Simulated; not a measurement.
# Nudged elastic band of NaB₁₆P₁₆ (charge +1) (part 1 of 3)

The run: nudged elastic band of NaB₁₆P₁₆ (defect cell, 33 atoms in the cell, total charge +1). Method and program: DFT PBE, scalar-relativistic, plane waves, PAW, no spin polarisation.

The structure derives from a Materials Project entry. It belongs to a series of runs on one base structure; here: climbing-image band for the jump of Na by 2.65 A. Figures and captions count atoms from 1; the log counts them from 0 in places.

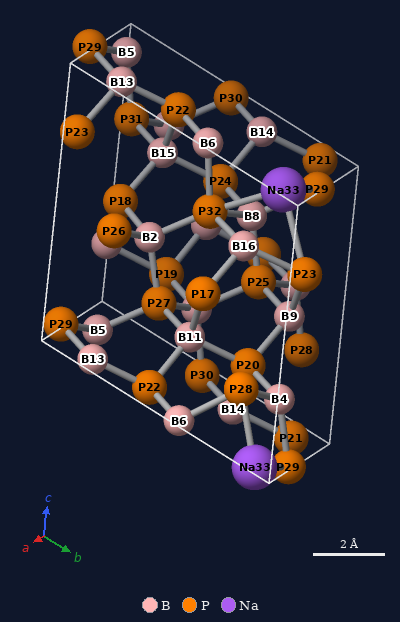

**Figure 1.** The structure as given in the input (ball-and-stick view of the cell of the calculation, seen slightly off an axis; atoms are numbered from 1 in the order of the input).

Key numbers

| quantity | value |
| --- | --- |
| outcome | converged |
| highest image above the start | 3.258 eV |
| highest image above the end | 3.258 eV |
| electrons treated | 136 |
| hardware | 4 threads of Intel Xeon @ 2.50GHz (Skylake/Cascade Lake), 16 GiB of memory available, shared host |
| wall time | 1.7 min (CPU time 5.1 min) |
| peak memory | 1.5 GiB |

Remarks

The order of the saddle point was not checked.

Input file
```yaml
crystal:
  lattice:
    - [-4.7996152734, 2.7710591701, -5.3056159553]
    - [4.7996152734, -2.7710591701, -5.3056159553]
    - [-3.1997435155, -5.5421183402, 5.3056159553]
  atoms:
    - { symbol: B, position: [0.1723814412, 0.8321737665, 0.5093876385] }
    - { symbol: B, position: [0.662975967, 0.3227486905, 0.4905744068] }
    - { symbol: B, position: [0.2929499679, 0.4616679068, 0.2513452997] }
    - { symbol: B, position: [0.7908048861, 0.9581950045, 0.2516783102] }
    - { symbol: B, position: [0.4072930908, 0.088490855, -7.9774e-06] }
    - { symbol: B, position: [0.9180006852, 0.582503622, -1.70678e-05] }
    - { symbol: B, position: [0.0416128705, 0.210328028, 0.7486691517] }
    - { symbol: B, position: [0.5391298918, 0.7065128142, 0.7483183999] }
    - { symbol: B, position: [0.5823822717, 0.9151417401, 0.4987311481] }
    - { symbol: B, position: [0.0836652118, 0.4164258805, 0.5012918016] }
    - { symbol: B, position: [0.7080065951, 0.542410439, 0.2501053865] }
    - { symbol: B, position: [0.2202698013, 0.0456756498, 0.2621405973] }
    - { symbol: B, position: [0.827883341, 0.178765842, 2.19677e-05] }
    - { symbol: B, position: [0.3354690715, 0.664776904, 1.0000088467] }
    - { symbol: B, position: [0.457899205, 0.2922984164, 0.7498820005] }
    - { symbol: B, position: [0.9581313843, 0.7835141649, 0.7378444103] }
    - { symbol: P, position: [0.9799232186, 0.6418304744, 0.4960940512] }
    - { symbol: P, position: [0.4838151884, 0.1457193572, 0.5038867901] }
    - { symbol: P, position: [0.1091764381, 0.2799076005, 0.2564010518] }
    - { symbol: P, position: [0.6043686157, 0.7709560751, 0.2506965955] }
    - { symbol: P, position: [0.2341100768, 0.8935171, -1.08326e-05] }
    - { symbol: P, position: [0.7269283979, 0.4021227287, -7.3347e-06] }
    - { symbol: P, position: [0.8527877405, 0.0235083498, 0.7436187969] }
    - { symbol: P, position: [0.3536799196, 0.5202654237, 0.7493190653] }
    - { symbol: P, position: [0.3985218289, 0.7299752424, 0.5016442695] }
    - { symbol: P, position: [0.8968921679, 0.2283297345, 0.4983691837] }
    - { symbol: P, position: [0.51966233, 0.3563394302, 0.2498009549] }
    - { symbol: P, position: [0.0303214623, 0.8519324809, 0.2672397223] }
    - { symbol: P, position: [0.6287565969, 0.9865068994, 7.3347e-06] }
    - { symbol: P, position: [0.1469641654, 0.4795729163, 1.0000074488] }
    - { symbol: P, position: [0.2698576922, 0.1065299349, 0.7501856544] }
    - { symbol: P, position: [0.7630759362, 0.5846681992, 0.7327252111] }
    - { symbol: Na, position: [0.910738985, 0.9126299056, -1.02184e-05] }
total_charge: 1
basis:
  ecutwfc: 420
  xc_grid: 2
kpoints:
  mp_grid: { grid: [2, 2, 2], shift: [0.5, 0.5, 0.5] }
hamiltonian:
  xc: pbe
scf:
  occupations: { method: gaussian, width: 0.02 }
output:
  forces: true
neb:
  images: 3
  f_tol: 0.05
  max_iterations: 70
  order_check: false
  final_atoms:
    - { symbol: B, position: [0.165134079, 0.8323734102, 0.4987081984] }
    - { symbol: B, position: [0.666410592, 0.3336511236, 0.5012688519] }
    - { symbol: B, position: [0.2956697547, 0.470286974, 0.2621555897] }
    - { symbol: B, position: [0.792416416, 0.9580172045, 0.2501179995] }
    - { symbol: B, position: [0.4287438743, 0.0778613733, -2.19677e-05] }
    - { symbol: B, position: [0.9147680572, 0.5854602248, -8.8467e-06] }
    - { symbol: B, position: [0.0335350525, 0.208129204, 0.7378594027] }
    - { symbol: B, position: [0.5423050525, 0.7079012086, 0.7498946135] }
    - { symbol: B, position: [0.572786128, 0.9129938026, 0.4906123615] }
    - { symbol: B, position: [0.0821742837, 0.4224015602, 0.5094255932] }
    - { symbol: B, position: [0.7116588763, 0.5429437188, 0.2513308483] }
    - { symbol: B, position: [0.2081944142, 0.0408114919, 0.2516816001] }
    - { symbol: B, position: [0.8325206898, 0.168017753, 1.70678e-05] }
    - { symbol: B, position: [0.3384988324, 0.6573010683, 1.0000079774] }
    - { symbol: B, position: [0.4603226071, 0.2916046682, 0.7486547003] }
    - { symbol: B, position: [0.9565166942, 0.7891265758, 0.7483216898] }
    - { symbol: P, position: [0.9799605508, 0.6485229842, 0.5016308163] }
    - { symbol: P, position: [0.4783309729, 0.1468775594, 0.4983557305] }
    - { symbol: P, position: [0.1019429881, 0.2803507251, 0.2672747889] }
    - { symbol: P, position: [0.6063442805, 0.7696720378, 0.2498143456] }
    - { symbol: P, position: [0.2364995647, 0.8787492622, -7.3347e-06] }
    - { symbol: P, position: [0.7295654675, 0.3969567167, -7.4488e-06] }
    - { symbol: P, position: [0.8346927586, 0.01308174, 0.7327602777] }
    - { symbol: P, position: [0.3565384754, 0.5198613751, 0.7501990451] }
    - { symbol: P, position: [0.3957364233, 0.7338291674, 0.5039059488] }
    - { symbol: P, position: [0.8918325671, 0.2299283983, 0.4961132099] }
    - { symbol: P, position: [0.529889553, 0.3591689436, 0.2563812031] }
    - { symbol: P, position: [0.0209463584, 0.8543608543, 0.2506809347] }
    - { symbol: P, position: [0.6521300634, 0.9769357326, 7.3347e-06] }
    - { symbol: P, position: [0.1435279326, 0.4841209094, 1.0000108326] }
    - { symbol: P, position: [0.2735065487, 0.1027753862, 0.7435989482] }
    - { symbol: P, position: [0.7702594796, 0.6036720202, 0.7493034045] }
    - { symbol: Na, position: [1.162640124, 1.1607492034, 1.02184e-05] }
```

Run as:
```bash
dft run input.yaml --threads 4 --pin off --max-ram 8192MiB --backend cpu --events-out ev --progress --plain --runs-dir out
```

What the program printed
```
Warning: neb: disabling space-group detection — the band's intermediate images generally break the endpoint symmetry, so no spatial operation reduces the k-mesh or symmetrises the density, except that a semilocal band can use its path's symmetry ahead of convergence; time reversal is kept, so that k and −k are solved as one point where they differ and the mesh holds both, and exact exchange and, on two spinor components, a DFT+U term hold to it where the run has them: on two components no moment then forms, and a state that bears one, which a typed moment (crystal.atoms[].spin; refused beside efield: under a hybrid functional) reaches, can lie lower, under hf by electronvolts; crystal.symmetry.detect: false (a key that needs symmetry detection or time reversal refuses this as the deck is read) with time_reversal: false beside it drops time reversal too
Engine: dft, x86_64-unknown-linux-gnu
Pseudopotentials: kind: paw
Pseudopotential: B, paw, valence charge 3, recommended cutoff 420 eV (normal), B.paw
Pseudopotential: P, paw, valence charge 5, recommended cutoff 420 eV (normal), P.paw
Pseudopotential: Na, paw, valence charge 9, recommended cutoff 420 eV (normal), Na.paw
Functional definition: PBE
  parameter kappa = 0.804
  parameter beta = 0.06672455060314922
  exchange = pbe_x(kappa = kappa, mu = beta*pi^2/3)
  correlation = pbe_c(beta = beta)
parallel-image band execution: 2 concurrent image workers
NEB image 0
Crystal: 33 atoms, lattice volume = 376.346 Å³
Basis set: ecut = 420 eV, 7331 PW (Γ), exchange–correlation on 108×108×120 points (8 copies of the dense FFT grid, shifted against one another)
Bands: 101, of which v1, the nominal top of the filled ones, is band 68 counted from 1 (67 counted from 0)
Symmetry: 1 space group operations
k-points: 4 of 8 (time reversal used)
Non-local potential: B, projectors of the file, l = 0: 2, l = 1: 2, l = 2: 1
Non-local potential: P, projectors of the file, l = 0: 2, l = 1: 2, l = 2: 2
Non-local potential: Na, projectors of the file, l = 0: 3, l = 1: 2, l = 2: 1
PAW form: soft (Blöchl's): semilocal exchange-correlation on the pseudo side does not see the compensation charge
PAW one-centre angular grid: B, 110 points (default); XC on 64 Gauss nodes
PAW one-centre angular grid: P, 110 points (default); XC on 64 Gauss nodes
PAW one-centre angular grid: Na, 110 points (default); XC on 64 Gauss nodes
Initial density: superposition of atomic densities (neutral atoms scaled as one to the charged cell's electrons: chi_scale 0, normalization atom), corrected by the library's trained network
Initial wavefunctions: pseudopotential atomic-orbital guess
Functional: x = pbe(κ = 0.804, μ = 0.2195149727645171), c = pbe(β = 0.06672455060314922)
SCF iter   1: F=—  HF=-16091.247172 eV  |F-HF|=—  |Δ(HF+E_count)|=         —  Δρ=7.15e-3  dr2=6.91e-1  ethr=1.77e-3  ⟨swp⟩=7.0  Hψ=1995  notcnv=0  defer=34
preconditioner: auto → Resta (q_TF=auto, 2.303 Å⁻¹)  ε∞=5.1  [insulator: Δε(μ)=1.784 eV  Ē_g=10.669 eV  σ=0.020 eV  W_gap=1.00  n_scr=70 (ndim 8)  ℏωp=21.7 eV  f_vac=0.000  D(μ)=0.00/eV (n_scr^D=0)  ε∞_Penn≈5.1]
SCF iter   2: F=—  HF=-16091.088079 eV  |F-HF|=—  |Δ(HF+E_count)|=   1.59e-1  Δρ=2.72e-3  dr2=1.13e-1  ethr=5.08e-4  ⟨swp⟩=2.0  Hψ=760  notcnv=0  defer=107
SCF iter   3: F=—  HF=-16091.053888 eV  |F-HF|=—  |Δ(HF+E_count)|=   3.42e-2  Δρ=9.65e-4  dr2=6.28e-3  ethr=8.31e-5  ⟨swp⟩=2.0  Hψ=495  notcnv=0  defer=108
SCF iter   4: F=—  HF=-16091.051671 eV  |F-HF|=—  |Δ(HF+E_count)|=   2.22e-3  Δρ=3.01e-4  dr2=2.31e-4  ethr=4.62e-6  ⟨swp⟩=2.0  Hψ=572  notcnv=0  defer=108
SCF iter   5: F=—  HF=-16091.051651 eV  |F-HF|=—  |Δ(HF+E_count)|=   1.94e-5  Δρ=4.96e-5  dr2=8.55e-6  ethr=1.70e-7  ⟨swp⟩=2.5  Hψ=568  notcnv=0  defer=108
SCF iter   6: F=—  HF=-16091.051569 eV  |F-HF|=—  |Δ(HF+E_count)|=   8.26e-5  Δρ=1.57e-5  dr2=7.87e-7  ethr=6.29e-9  ⟨swp⟩=2.0  Hψ=673  notcnv=0  defer=108
SCF iter   7: F=-16091.051570 eV  HF=-16091.051569 eV  |F-HF|=4.95e-8  |Δ(HF+E_count)|=   8.53e-7  Δρ=4.04e-6  dr2=6.61e-8  ethr=7.35e-11  ⟨swp⟩=4.8  Hψ=1241  notcnv=0
SCF 1 converged in 7 iterations: F = -16091.051570 eV  dr2 = 6.61e-8
  greatest PAW one-centre occupation: 1.001 electrons in one spin orbital (limit 2), on the Na atom at site 32 (counted from 0), in its partial waves of l = 1
NSCF: frozen V_eff on 4 k-points
NEB image 4
SCF iter   1: F=—  HF=-16091.247121 eV  |F-HF|=—  |Δ(HF+E_count)|=         —  Δρ=7.15e-3  dr2=6.90e-1  ethr=1.77e-3  ⟨swp⟩=7.0  Hψ=1917  notcnv=0  defer=65
SCF iter   2: F=—  HF=-16091.088078 eV  |F-HF|=—  |Δ(HF+E_count)|=   1.59e-1  Δρ=2.73e-3  dr2=1.13e-1  ethr=5.07e-4  ⟨swp⟩=2.0  Hψ=760  notcnv=0  defer=107
SCF iter   3: F=—  HF=-16091.053836 eV  |F-HF|=—  |Δ(HF+E_count)|=   3.42e-2  Δρ=9.65e-4  dr2=6.27e-3  ethr=8.32e-5  ⟨swp⟩=2.8  Hψ=501  notcnv=0  defer=108
SCF iter   4: F=—  HF=-16091.051630 eV  |F-HF|=—  |Δ(HF+E_count)|=   2.21e-3  Δρ=3.03e-4  dr2=2.31e-4  ethr=4.61e-6  ⟨swp⟩=2.0  Hψ=554  notcnv=0  defer=108
SCF iter   5: F=—  HF=-16091.051624 eV  |F-HF|=—  |Δ(HF+E_count)|=   6.44e-6  Δρ=4.99e-5  dr2=8.60e-6  ethr=1.70e-7  ⟨swp⟩=2.0  Hψ=568  notcnv=0  defer=108
SCF iter   6: F=—  HF=-16091.051569 eV  |F-HF|=—  |Δ(HF+E_count)|=   5.51e-5  Δρ=1.56e-5  dr2=7.87e-7  ethr=6.32e-9  ⟨swp⟩=2.0  Hψ=668  notcnv=0  defer=108
SCF iter   7: F=-16091.051570 eV  HF=-16091.051569 eV  |F-HF|=5.14e-8  |Δ(HF+E_count)|=   8.61e-7  Δρ=4.04e-6  dr2=6.65e-8  ethr=7.35e-11  ⟨swp⟩=4.8  Hψ=1242  notcnv=0
SCF 2 converged in 7 iterations: F = -16091.051570 eV  dr2 = 6.65e-8
NSCF: frozen V_eff on 4 k-points
NEB end point (image 0): max|allowed force component| = 4.534e-3 eV/Å (the criterion of neb.relax_end_points is 1.000e-2)
NEB end point (image 4): max|allowed force component| = 4.532e-3 eV/Å (the criterion of neb.relax_end_points is 1.000e-2)
NEB image 1
SCF iter   1: F=—  HF=-16088.715308 eV  |F-HF|=—  |Δ(HF+E_count)|=         —  Δρ=7.78e-3  dr2=7.82e-1  ethr=1.77e-3  ⟨swp⟩=7.2  Hψ=1988  notcnv=0  defer=36
preconditioner: auto → Resta (q_TF=auto, 2.303 Å⁻¹)  ε∞=5.1  [insulator: Δε(μ)=1.800 eV  Ē_g=10.649 eV  σ=0.020 eV  W_gap=1.00  n_scr=70 (ndim 8)  ℏωp=21.7 eV  f_vac=0.000  D(μ)=0.00/eV (n_scr^D=0)  ε∞_Penn≈5.1]
SCF iter   2: F=—  HF=-16088.536202 eV  |F-HF|=—  |Δ(HF+E_count)|=   1.79e-1  Δρ=2.93e-3  dr2=1.17e-1  ethr=5.75e-4  ⟨swp⟩=2.0  Hψ=752  notcnv=0  defer=108
SCF iter   3: F=—  HF=-16088.503274 eV  |F-HF|=—  |Δ(HF+E_count)|=   3.29e-2  Δρ=9.88e-4  dr2=5.65e-3  ethr=8.61e-5  ⟨swp⟩=3.0  Hψ=600  notcnv=0  defer=108
SCF iter   4: F=—  HF=-16088.501669 eV  |F-HF|=—  |Δ(HF+E_count)|=   1.60e-3  Δρ=2.32e-4  dr2=1.97e-4  ethr=4.15e-6  ⟨swp⟩=2.0  Hψ=592  notcnv=0  defer=108
SCF iter   5: F=—  HF=-16088.501699 eV  |F-HF|=—  |Δ(HF+E_count)|=   3.04e-5  Δρ=4.45e-5  dr2=7.85e-6  ethr=1.45e-7  ⟨swp⟩=2.0  Hψ=568  notcnv=0  defer=108
SCF iter   6: F=—  HF=-16088.501597 eV  |F-HF|=—  |Δ(HF+E_count)|=   1.03e-4  Δρ=1.22e-5  dr2=6.55e-7  ethr=5.77e-9  ⟨swp⟩=2.0  Hψ=676  notcnv=0  defer=108
SCF iter   7: F=-16088.501597 eV  HF=-16088.501597 eV  |F-HF|=2.18e-8  |Δ(HF+E_count)|=   7.04e-7  Δρ=2.99e-6  dr2=4.01e-8  ethr=7.35e-11  ⟨swp⟩=4.8  Hψ=1238  notcnv=0
SCF 3 converged in 7 iterations: F = -16088.501597 eV  dr2 = 4.01e-8
  greatest PAW one-centre occupation: 1.006 electrons in one spin orbital (limit 2), on the Na atom at site 32 (counted from 0), in its partial waves of l = 1
NEB image 2
SCF iter   1: F=—  HF=-16085.821407 eV  |F-HF|=—  |Δ(HF+E_count)|=         —  Δρ=8.28e-3  dr2=8.18e-1  ethr=1.77e-3  ⟨swp⟩=7.8  Hψ=2001  notcnv=0  defer=36
preconditioner: auto → Resta (q_TF=auto, 2.303 Å⁻¹)  ε∞=5.1  [insulator: Δε(μ)=1.758 eV  Ē_g=10.640 eV  σ=0.020 eV  W_gap=1.00  n_scr=70 (ndim 8)  ℏωp=21.7 eV  f_vac=0.000  D(μ)=0.00/eV (n_scr^D=0)  ε∞_Penn≈5.1]
SCF iter   2: F=—  HF=-16085.635138 eV  |F-HF|=—  |Δ(HF+E_count)|=   1.86e-1  Δρ=3.06e-3  dr2=1.16e-1  ethr=6.01e-4  ⟨swp⟩=2.5  Hψ=510  notcnv=0  defer=102
SCF iter   3: F=—  HF=-16085.606757 eV  |F-HF|=—  |Δ(HF+E_count)|=   2.84e-2  Δρ=9.80e-4  dr2=4.24e-3  ethr=8.52e-5  ⟨swp⟩=3.0  Hψ=635  notcnv=0  defer=102
SCF iter   4: F=—  HF=-16085.606024 eV  |F-HF|=—  |Δ(HF+E_count)|=   7.33e-4  Δρ=2.26e-4  dr2=2.50e-4  ethr=3.12e-6  ⟨swp⟩=2.0  Hψ=560  notcnv=0  defer=102
SCF iter   5: F=—  HF=-16085.606032 eV  |F-HF|=—  |Δ(HF+E_count)|=   7.94e-6  Δρ=5.23e-5  dr2=1.17e-5  ethr=1.84e-7  ⟨swp⟩=2.0  Hψ=574  notcnv=0  defer=102
SCF iter   6: F=—  HF=-16085.605978 eV  |F-HF|=—  |Δ(HF+E_count)|=   5.44e-5  Δρ=1.92e-5  dr2=1.19e-6  ethr=8.60e-9  ⟨swp⟩=2.0  Hψ=676  notcnv=0  defer=102
SCF iter   7: F=-16085.605979 eV  HF=-16085.605979 eV  |F-HF|=6.04e-8  |Δ(HF+E_count)|=   9.88e-7  Δρ=4.16e-6  dr2=5.76e-8  ethr=7.35e-11  ⟨swp⟩=3.0  Hψ=1483  notcnv=0
SCF 4 converged in 7 iterations: F = -16085.605979 eV  dr2 = 5.76e-8
  greatest PAW one-centre occupation: 1.014 electrons in one spin orbital (limit 2), on the Na atom at site 32 (counted from 0), in its partial waves of l = 1
NEB image 3
SCF iter   1: F=—  HF=-16088.617921 eV  |F-HF|=—  |Δ(HF+E_count)|=         —  Δρ=6.88e-3  dr2=5.69e-1  ethr=1.77e-3  ⟨swp⟩=7.2  Hψ=1958  notcnv=0  defer=49
preconditioner: auto → Resta (q_TF=auto, 2.303 Å⁻¹)  ε∞=5.1  [insulator: Δε(μ)=1.764 eV  Ē_g=10.669 eV  σ=0.020 eV  W_gap=1.00  n_scr=70 (ndim 8)  ℏωp=21.7 eV  f_vac=0.000  D(μ)=0.00/eV (n_scr^D=0)  ε∞_Penn≈5.1]
SCF iter   2: F=—  HF=-16088.485571 eV  |F-HF|=—  |Δ(HF+E_count)|=   1.32e-1  Δρ=2.73e-3  dr2=9.18e-2  ethr=4.18e-4  ⟨swp⟩=2.0  Hψ=754  notcnv=0  defer=106
SCF iter   3: F=—  HF=-16088.459097 eV  |F-HF|=—  |Δ(HF+E_count)|=   2.65e-2  Δρ=8.65e-4  dr2=4.14e-3  ethr=6.75e-5  ⟨swp⟩=2.8  Hψ=520  notcnv=0  defer=106
SCF iter   4: F=—  HF=-16088.457977 eV  |F-HF|=—  |Δ(HF+E_count)|=   1.12e-3  Δρ=2.25e-4  dr2=1.57e-4  ethr=3.05e-6  ⟨swp⟩=2.0  Hψ=578  notcnv=0  defer=106
SCF iter   5: F=—  HF=-16088.457999 eV  |F-HF|=—  |Δ(HF+E_count)|=   2.12e-5  Δρ=4.44e-5  dr2=7.90e-6  ethr=1.15e-7  ⟨swp⟩=2.2  Hψ=570  notcnv=0  defer=106
SCF iter   6: F=—  HF=-16088.457933 eV  |F-HF|=—  |Δ(HF+E_count)|=   6.59e-5  Δρ=1.42e-5  dr2=6.91e-7  ethr=5.81e-9  ⟨swp⟩=2.0  Hψ=676  notcnv=0  defer=106
SCF iter   7: F=-16088.457933 eV  HF=-16088.457933 eV  |F-HF|=3.41e-8  |Δ(HF+E_count)|=   6.78e-7  Δρ=3.71e-6  dr2=4.97e-8  ethr=7.35e-11  ⟨swp⟩=4.8  Hψ=1242  notcnv=0
SCF 5 converged in 7 iterations: F = -16088.457933 eV  dr2 = 4.97e-8
NEB iter   1: max|band force component| = 5.921e0 eV/Å  barrier→ = 5.4456 eV  barrier← = 5.4456 eV  Δτ_max = 0.1250 Å  (35 SCF iters)
NEB image 1
Initial density: handed on by an earlier stage of this run
Initial wavefunctions: those handed on with the density
iter 1 solved again at ethr=1.51e-4 eV; its pass at ethr=3.10e-3 eV (dr2=2.05e-1 eV) is discarded
```
